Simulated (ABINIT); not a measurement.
## Rh: single-point calculation

The run: single-point calculation of Rh (P-1, 2 atoms in the cell). Method and program: Kohn-Sham DFT of a periodic cell, PBE, JTH PAW PBE v2.0, no spin polarisation (ABINIT 10.8.3).

The structure derives from a Materials Project entry.

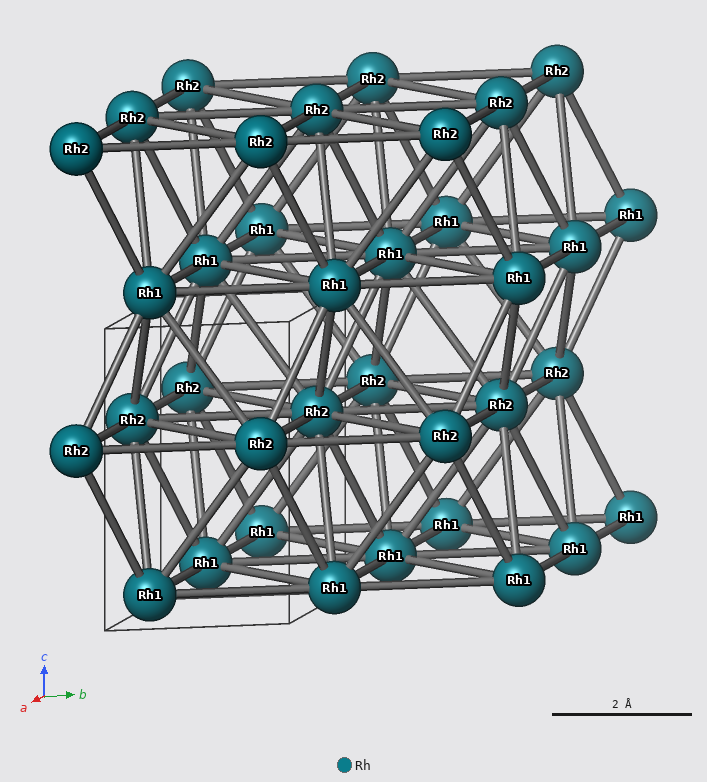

The input geometry (ball-and-stick view of the cell of the calculation, repeated 3 × 3 × 2, seen slightly off an axis; atoms are numbered from 1 in the order of the input). An atom can appear more than once, as a periodic image.

Key numbers

```csv
quantity,value
outcome,converged
space group (tolerance 0.01 Å),P-1 (2)
electrons treated,34
free energy,−6063.6463 eV
Fermi energy,15.610 eV
gap on the k-point mesh,none (metallic)
pressure,−2.55 GPa
largest force (length of the vector),0.869 eV/Å
hardware,"1 thread of Arm Neoverse V1, 24 GiB of memory available, shared host"
wall time,4.9 min
peak memory,0.23 GiB
```

The input
```
pp_dirpath "./"
pseudos "Rh.GGA_PBE-JTH.xml"

acell 3*1.0
rprim
     5.1608024419     0.0000000000     0.0000000000
    -2.5804012209     4.4693860187     0.0000000000
     0.0000000000     0.0000000000     8.3686313559
ntypat 1
znucl 45
natom 2
typat 1 1
xred
     0.3268750000     0.6463710000     0.2421170000
     0.6651250000     0.3500480000     0.7605450000
chkprim 0
chksymtnons 0
tolsym 1.0e-6

ecut 16.0
pawecutdg 32.0
pawxcdev 0

kptopt 1
ngkpt 11 11 6
nshiftk 1
shiftk 0.0 0.0 0.0

ixc 11

nband 21
occopt 3
tsmear 0.00183747

nstep 100
tolvrs 1.0e-9

iomode 3
prtwf 0
prteig 0
prtebands 0
enunit 2
prtden 1
prtvha 1
prtvclmb 1
prtpot 1
```

Run as:
```bash
abinit run.abi > log 2>&1
```

The program's output
```
.Version 10.8.3 of ABINIT
 Symmetries : space group P-1 (#  2); Bravais aP (primitive triclinic)
================================================================================
 Values of the parameters that define the memory need of the present run
     intxc =       0    ionmov =       0      iscf =      17    lmnmax =      18
     lnmax =       6     mgfft =      32  mpssoang =       3    mqgrid =    3001
     natom =       2  nloc_mem =       2    nspden =       1   nspinor =       1
    nsppol =       1      nsym =       2    n1xccc =       1    ntypat =       1
    occopt =       3   xclevel =       2
       mpw =         609          nfft =       12800          nkpt =         364
 PAW method is used; the additional fine FFT grid is defined by:
   mgfftf=        45    nfftf =     40500
================================================================================
================================================================================

--------------------------------------------------------------------------------
------------- Echo of variables that govern the present computation ------------
--------------------------------------------------------------------------------
 -outvars: echo values of preprocessed input variables --------
            acell      1.0000000000E+00  1.0000000000E+00  1.0000000000E+00 Bohr
              amu      1.02905500E+02
          chkprim           0
      chksymtnons           0
             ecut      1.60000000E+01 Hartree
           enunit           2
                       outvar_i_n : Printing only first  50 k-points.
              ixc          11
                       outvar_i_n : Printing only first  50 k-points.
         kptrlatt       11    0    0      0   11    0      0    0    6
          kptrlen      5.02117881E+01
            natom           2
            nband          21
            ngfft          20      20      32
          ngfftdg          30      30      45
             nkpt         364
            nstep         100
             nsym           2
           ntypat           1
                       prtocc : prtvol=0, do not print more k-points.
           occopt           3
        pawecutdg      3.20000000E+01 Hartree
         pawxcdev           0
        prtebands           0
           prteig           0
           prtpot           1
         prtvclmb           1
           prtvha           1
            prtwf           0
            rprim      5.1608024419E+00  0.0000000000E+00  0.0000000000E+00
                      -2.5804012209E+00  4.4693860187E+00  0.0000000000E+00
                       0.0000000000E+00  0.0000000000E+00  8.3686313559E+00
          spgroup           2
           tolsym      1.00000000E-06
           tolvrs      1.00000000E-09
           tsmear      1.83747000E-03 Hartree
            typat      1  1
           useylm           1
                       outvars : Printing only first  50 k-points.
           xangst      1.0075947187E-02  1.5287302592E+00  1.0722124705E+00
                       1.3384555587E+00  8.2789755384E-01  3.3680651642E+00
            xcart      1.9040780642E-02  2.8888815103E+00  2.0261879180E+00
                       2.5293144376E+00  1.5644996371E+00  6.3647207346E+00
             xred      3.2687500000E-01  6.4637100000E-01  2.4211700000E-01
                       6.6512500000E-01  3.5004800000E-01  7.6054500000E-01
            znucl       45.00000

================================================================================

 chkinp: Checking input parameters for consistency.

================================================================================
== DATASET  1 ==================================================================

--- !DatasetInfo
iteration_state: {dtset: 1, }
dimensions: {natom: 2, nkpt: 364, mband: 21, nsppol: 1, nspinor: 1, nspden: 1, mpw: 609, }
cutoff_energies: {ecut:  16.0, pawecutdg:  32.0, }
electrons: {nelect:   3.40000000E+01, charge:   0.00000000E+00, occopt:   3.00000000E+00, tsmear:   1.83747000E-03, }
meta: {optdriver: 0, ionmov: 0, optcell: 0, iscf: 17, paral_kgb: 0, }
...

 Exchange-correlation functional for the present dataset will be:
  GGA: Perdew-Burke-Ernzerhof functional - ixc=11
  J.P.Perdew, K.Burke, M.Ernzerhof, PRL 77, 3865 (1996)

 Real(R)+Recip(G) space primitive vectors, cartesian coordinates (Bohr,Bohr^-1):
 R(1)=  5.1608024  0.0000000  0.0000000  G(1)=  0.1937683  0.1118722  0.0000000
 R(2)= -2.5804012  4.4693860  0.0000000  G(2)=  0.0000000  0.2237444  0.0000000
 R(3)=  0.0000000  0.0000000  8.3686314  G(3)=  0.0000000  0.0000000  0.1194939
 Unit cell volume ucvol=  1.9302766E+02 bohr^3
 Angles (23,13,12)=  9.00000000E+01  9.00000000E+01  1.20000000E+02 degrees

 Coarse grid specifications (used for wave-functions):

 getcut: wavevector=  0.0000  0.0000  0.0000  ngfft=  20  20  32
         ecut(hartree)=     16.000   => boxcut(ratio)=   2.12359

 Fine grid specifications (used for densities):

 getcut: wavevector=  0.0000  0.0000  0.0000  ngfft=  30  30  45
         ecut(hartree)=     32.000   => boxcut(ratio)=   2.06471

--- Pseudopotential description ------------------------------------------------
- pspini: atom type   1  psp file is ./Rh.GGA_PBE-JTH.xml
 Pseudopotential format is: paw10
 basis_size (lnmax)=  6 (lmn_size= 18), orbitals=   0   0   1   1   2   2
 Spheres core radius: rc_sph= 2.21251062
 Shapefunction is SIN type: shapef(r)=[sin(pi*r/rshp)/(pi*r/rshp)]**2
 Radius for shape functions =  2.00372819
 Compensation charge density is not taken into account in XC energy/potential

   1.49727597E+03                                ecore*ucvol(ha*bohr**3)
--------------------------------------------------------------------------------

================================================================================

--- !BeginCycle
iteration_state: {dtset: 1, }
solver: {iscf: 17, nstep: 100, nline: 4, wfoptalg: 10, }
tolerances: {tolvrs: 1.00E-09, }
...

     iter   Etot(hartree)      deltaE(h)  residm     nres2
 ETOT  1  -219.92748411495    -2.199E+02 9.792E+00 2.352E+01
 ETOT  2  -222.84769624296    -2.920E+00 1.752E-01 1.032E+01
 ETOT  3  -222.83463315052     1.306E-02 7.456E-02 1.836E+00
 ETOT  4  -222.83499745598    -3.643E-04 2.354E-02 1.831E+00
 ETOT  5  -222.83464575977     3.517E-04 1.117E-02 8.502E-01
 ETOT  6  -222.83779119691    -3.145E-03 1.058E-02 5.913E-01
 ETOT  7  -222.83601198820     1.779E-03 3.443E-03 1.982E-01
 ETOT  8  -222.83588984500     1.221E-04 7.075E-03 1.762E-01
 ETOT  9  -222.83531885579     5.710E-04 3.767E-03 7.726E-02
 ETOT 10  -222.83515548183     1.634E-04 4.177E-03 4.791E-02
 ETOT 11  -222.83515333111     2.151E-06 1.134E-03 4.763E-02
 ETOT 12  -222.83487991729     2.734E-04 1.560E-03 3.156E-04
 ETOT 13  -222.83489148914    -1.157E-05 4.701E-04 1.182E-03
 ETOT 14  -222.83489533128    -3.842E-06 5.937E-04 1.478E-03
 ETOT 15  -222.83489405149     1.280E-06 3.178E-04 1.081E-03
 ETOT 16  -222.83489188181     2.170E-06 7.234E-04 5.173E-04
 ETOT 17  -222.83489098140     9.004E-07 1.993E-04 3.428E-04
 ETOT 18  -222.83489138797    -4.066E-07 3.906E-04 1.408E-04
 ETOT 19  -222.83489145795    -6.997E-08 1.538E-04 1.554E-04
 ETOT 20  -222.83489143313     2.482E-08 2.419E-04 1.152E-04
 ETOT 21  -222.83489130803     1.251E-07 1.158E-04 2.381E-05
 ETOT 22  -222.83489121608     9.195E-08 1.429E-04 6.526E-06
 ETOT 23  -222.83489122932    -1.323E-08 8.761E-05 8.934E-07
 ETOT 24  -222.83489123498    -5.661E-09 8.423E-05 2.071E-07
 ETOT 25  -222.83489124004    -5.055E-09 7.589E-05 1.282E-07
 ETOT 26  -222.83489123986     1.717E-10 6.002E-05 5.877E-09
 ETOT 27  -222.83489123994    -7.910E-11 7.548E-05 8.924E-09
 ETOT 28  -222.83489123995    -5.713E-12 5.439E-05 2.577E-09
 ETOT 29  -222.83489123995    -1.137E-13 7.316E-05 1.738E-10

 At SCF step   29       nres2   =  1.74E-10 < tolvrs=  1.00E-09 =>converged.

 Cartesian components of stress tensor (hartree/bohr^3)
  sigma(1 1)=  5.93631710E-05  sigma(3 2)= -2.92688530E-05
  sigma(2 2)=  1.19071982E-04  sigma(3 1)=  1.51728342E-05
  sigma(3 3)=  8.10780119E-05  sigma(2 1)=  1.57509308E-05

--- !ResultsGS
iteration_state: {dtset: 1, }
comment   : Summary of ground state results
lattice_vectors:
- [  5.1608024,   0.0000000,   0.0000000, ]
- [ -2.5804012,   4.4693860,   0.0000000, ]
- [  0.0000000,   0.0000000,   8.3686314, ]
lattice_lengths: [   5.16080,    5.16080,    8.36863, ]
lattice_angles: [ 90.000,  90.000, 120.000, ] # degrees, (23, 13, 12)
lattice_volume:   1.9302766E+02
convergence: {deltae: -1.137E-13, res2:  1.738E-10, residm:  7.316E-05, diffor: null, }
etotal    :  -2.22834891E+02
entropy   :   0.00000000E+00
fermie    :   5.73658349E-01
cartesian_stress_tensor: # hartree/bohr^3
- [  5.93631710E-05,   1.57509308E-05,   1.51728342E-05, ]
- [  1.57509308E-05,   1.19071982E-04,  -2.92688530E-05, ]
- [  1.51728342E-05,  -2.92688530E-05,   8.10780119E-05, ]
pressure_GPa:  -2.5450E+00
xred      :
- [  3.2688E-01,   6.4637E-01,   2.4212E-01, Rh]
- [  6.6512E-01,   3.5005E-01,   7.6055E-01, Rh]
cartesian_forces: # hartree/bohr
- [ -3.05265208E-03,   6.36221737E-03,   1.53547103E-02, ]
- [  3.05265208E-03,  -6.36221737E-03,  -1.53547103E-02, ]
force_length_stats: {min:   1.68986278E-02, max:   1.68986278E-02, mean:   1.68986278E-02, }
...

 Integrated electronic density in atomic spheres:
 ------------------------------------------------
 Atom  Sphere_radius  Integrated_density
    1        2.21251         14.84723521
    2        2.21251         14.83962151

================================================================================

 ----iterations are completed or convergence reached----

 Mean square residual over all n,k,spin=   37.889E-09; max=  73.156E-06
 reduced coordinates (array xred) for    2 atoms
       0.326875000000      0.646371000000      0.242117000000
       0.665125000000      0.350048000000      0.760545000000
 rms dE/dt=  7.7628E-02; max dE/dt=  1.2850E-01; dE/dt below (all hartree)
    1       0.015754134284     -0.036312272507     -0.128497909816
    2      -0.015754134284      0.036312272507      0.128497909816

 cartesian coordinates (angstrom) at end:
    1      0.01007594718656     1.52873025920906     1.07221247048331
    2      1.33845555867526     0.82789755384387     3.36806516421288

 cartesian forces (hartree/bohr) at end:
    1     -0.00305265207516     0.00636221737093     0.01535471026881
    2      0.00305265207516    -0.00636221737093    -0.01535471026881
 frms,max,avg= 9.7564273E-03 1.5354710E-02   0.000E+00  0.000E+00  0.000E+00 h/b

 cartesian forces (eV/Angstrom) at end:
    1     -0.15697368109698     0.32715837116881     0.78957094805763
    2      0.15697368109698    -0.32715837116881    -0.78957094805763
 frms,max,avg= 5.0169566E-01 7.8957095E-01   0.000E+00  0.000E+00  0.000E+00 e/A
 length scales=  1.000000000000  1.000000000000  1.000000000000 bohr
              =  0.529177210544  0.529177210544  0.529177210544 angstroms
 Fermi (or HOMO) energy (hartree) =   0.57366   Average Vxc (hartree)=  -0.48169
 Eigenvalues (hartree) for nkpt= 364  k points:
 kpt#   1, nband= 21, wtk=  0.00138, kpt=  0.0000  0.0000  0.0000 (reduced coord)
  -2.32435   -2.32053   -1.15543   -1.13489   -1.13303   -1.13077   -1.13046   -1.13035
   0.28777    0.35634    0.46301    0.46633    0.46987    0.48355    0.48638    0.50275
   0.51784    0.57042    0.58690    0.60159    0.87288
      occupation numbers for kpt#   1
   2.00000    2.00000    2.00000    2.00000    2.00000    2.00000    2.00000    2.00000
   2.00000    2.00000    2.00000    2.00000    2.00000    2.00000    2.00000    2.00000
   2.00000    1.70734    0.00148    0.00000    0.00000
 prteigrs : prtvol=0 or 1, do not print more k-points.

 Fermi (or HOMO) energy (eV) =  15.61004   Average Vxc (eV)= -13.10757
 Eigenvalues (   eV  ) for nkpt= 364  k points:
 kpt#   1, nband= 21, wtk=  0.00138, kpt=  0.0000  0.0000  0.0000 (reduced coord)
 -63.24882  -63.14494  -31.44088  -30.88192  -30.83130  -30.76972  -30.76145  -30.75842
   7.83060    9.69664   12.59918   12.68956   12.78583   13.15797   13.23512   13.68057
  14.09113   15.52185   15.97035   16.37022   23.75231
 prteigrs : prtvol=0 or 1, do not print more k-points.

--- !EnergyTerms
iteration_state     : {dtset: 1, }
comment             : Components of total free energy in Hartree
kinetic             :  2.99628403403379E+01
hartree             :  3.89898655958367E+01
xc                  : -1.01868633194311E+01
Ewald energy        : -1.81747505546455E+02
psp_core            :  7.75679503122766E+00
local_psp           : -1.48896573243440E+02
PAW spherical_terms :  4.12877048073093E+01
internal            : -2.22833736334615E+02
'-kT*entropy'       : -1.15577201543922E-03
total_energy        : -2.22834892106630E+02
total_energy_eV     : -6.06364631819502E+03
...

--- !EnergyTermsDC
iteration_state     : {dtset: 1, }
comment             : '"Double-counting" decomposition of free energy'
band_energy         : -1.46700464800475E+01
Ewald energy        : -1.81747505546455E+02
psp_core            :  7.75679503122766E+00
xc_dc               : -3.58800825738622E+01
PAW spherical_terms :  1.70710410120449E+00
internal            : -2.22833735467933E+02
'-kT*entropy'       : -1.15577201543922E-03
total_energy_dc     : -2.22834891239948E+02
total_energy_dc_eV  : -6.06364629461140E+03
...

--- !EnergyTermsWithPAWCore
iteration_state     : {dtset: 1, }
comment             : 'Components of total free energy, including PAW core contributions'
Total energy        : -9.56876015119143E+03
Total energy DC     : -9.56876015032475E+03
Total energy (eV)   : -2.60379228369222E+05
Total energy DC (eV): -2.60379228345638E+05
...

 Cartesian components of stress tensor (hartree/bohr^3)
  sigma(1 1)=  5.93631710E-05  sigma(3 2)= -2.92688530E-05
  sigma(2 2)=  1.19071982E-04  sigma(3 1)=  1.51728342E-05
  sigma(3 3)=  8.10780119E-05  sigma(2 1)=  1.57509308E-05

-Cartesian components of stress tensor (GPa)         [Pressure= -2.5450E+00 GPa]
- sigma(1 1)=  1.74652479E+00  sigma(3 2)= -8.61119384E-01
- sigma(2 2)=  3.50321867E+00  sigma(3 1)=  4.46400193E-01
- sigma(3 3)=  2.38539747E+00  sigma(2 1)=  4.63408382E-01

== END DATASET(S) ==============================================================
================================================================================

 -outvars: echo values of variables after computation  --------
            acell      1.0000000000E+00  1.0000000000E+00  1.0000000000E+00 Bohr
           etotal     -2.2283489124E+02
            fcart     -3.0526520752E-03  6.3622173709E-03  1.5354710269E-02
                       3.0526520752E-03 -6.3622173709E-03 -1.5354710269E-02
            rprim      5.1608024419E+00  0.0000000000E+00  0.0000000000E+00
                      -2.5804012209E+00  4.4693860187E+00  0.0000000000E+00
                       0.0000000000E+00  0.0000000000E+00  8.3686313559E+00
           strten      5.9363170971E-05  1.1907198241E-04  8.1078011885E-05
                      -2.9268852964E-05  1.5172834170E-05  1.5750930761E-05
           xangst      1.0075947187E-02  1.5287302592E+00  1.0722124705E+00
                       1.3384555587E+00  8.2789755384E-01  3.3680651642E+00
             xred      3.2687500000E-01  6.4637100000E-01  2.4211700000E-01
                       6.6512500000E-01  3.5004800000E-01  7.6054500000E-01
 Calculation completed.
```

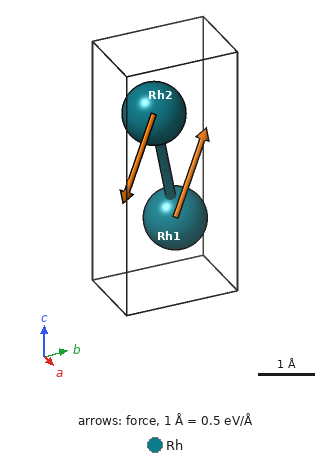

Forces on the atoms as orange arrows (ball-and-stick view of the cell of the calculation, seen slightly off an axis; atoms are numbered from 1 in the order of the input). The largest act on Rh1, Rh2 (0.87 eV/Å). The geometry is not a stationary point of this energy.
